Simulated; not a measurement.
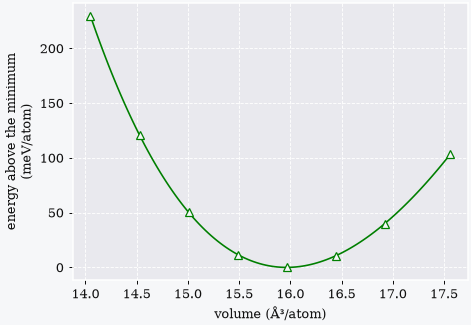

Plotted: energy above the minimum against volume.

How it was computed, with an electronic-structure code: third-order Birch-Murnaghan fit to density functional energies at scaled volumes of the given relaxed cell, shape and atoms relaxed at each volume; energies count from the fitted minimum; plane waves with PAW datasets, Γ-centred k mesh. Level: PBEsol, no spin polarisation.

For which of these solids was it computed?
A. Ga, Cmcm (No. 63)
B. ZrPt₃, Pm-3m (No. 221)
C. Nb, Im-3m (No. 229)

Answer. B, ZrPt₃: energy above the minimum from 0.0 meV/atom to 229.6 meV/atom, V0 15.96 Å³/atom, B0 249 GPa. The others give: Nb, energy above the minimum from −0.1 meV/atom to 169.6 meV/atom, V0 17.52 Å³/atom, B0 179 GPa; Ga, energy above the minimum from 0.0 meV/atom to 64.7 meV/atom, V0 17.93 Å³/atom, B0 61.7 GPa.

Run times: 24 of the runs behind this took 2 s to 3.5 min of wall time each (median 8.3 s), on one thread of AMD EPYC (Zen 3) or Arm Neoverse V1. The hosts were shared, and the program was a development build.
